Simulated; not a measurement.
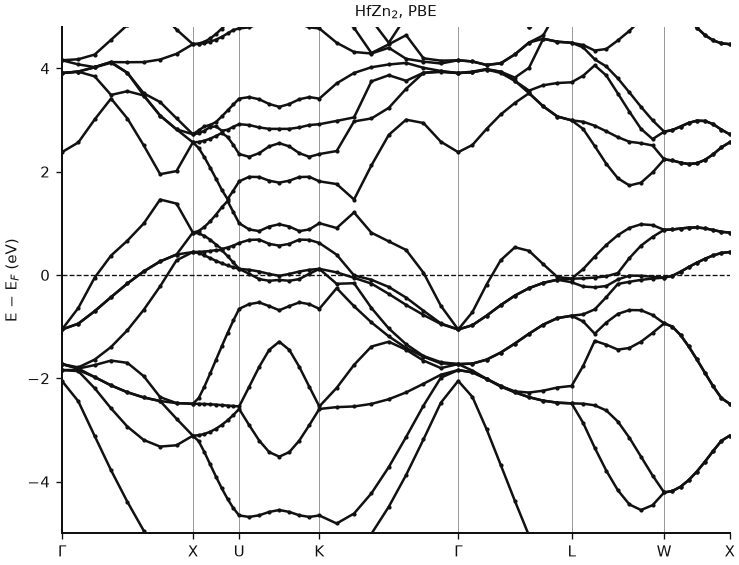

Band structure. Energies are counted from the Fermi level. The path runs straight from each named point to the next.

The input:

```
crystal:
  lattice:
    - [0.0, 3.66, 3.66]
    - [3.66, 0.0, 3.66]
    - [3.66, 3.66, 0.0]
  atoms:
    - { symbol: Hf, position: [0.5, 0.5, 0.5] }
    - { symbol: Hf, position: [0.75, 0.75, 0.75] }
    - { symbol: Zn, position: [0.125, 0.125, 0.125] }
    - { symbol: Zn, position: [0.625, 0.125, 0.125] }
    - { symbol: Zn, position: [0.125, 0.125, 0.625] }
    - { symbol: Zn, position: [0.125, 0.625, 0.125] }
kpoints:
  mp_grid: { grid: [7, 7, 7] }
  band_path:
    path:
      - [0.0, 0.0, 0.0]
      - [0.5, 0.0, 0.5]
      - [0.625, 0.25, 0.625]
      - [0.375, 0.375, 0.75]
      - [0.0, 0.0, 0.0]
      - [0.5, 0.5, 0.5]
      - [0.5, 0.25, 0.75]
      - [0.5, 0.0, 0.5]
    npoints: 8
scf:
  occupations: { method: fermi_dirac, width: 0.05 }
hamiltonian:
  xc: pbe
  pseudopotentials: { kind: paw }
output:
  forces: true
  stress: true
  eigenvalues: true
  efg: { contact_densities: true }
  populations: true
  bader: true
  dos: { projected: true, de: 0.2, e_range: [-14, 8] }
```

### Is there a gap at the Fermi level?

A metal: 4 bands cross the Fermi level along this path.

### Which levels at Γ lie nearest to the Fermi level?

At Γ the nearest levels lie 1.05 eV below and 2.38 eV above the Fermi level.

Spin-orbit coupling is left out, which matters for Hf.

Timing: the run behind this (6 atoms in its input) took 23 s of wall time on 2 threads (processor not recorded). The program was a development build.
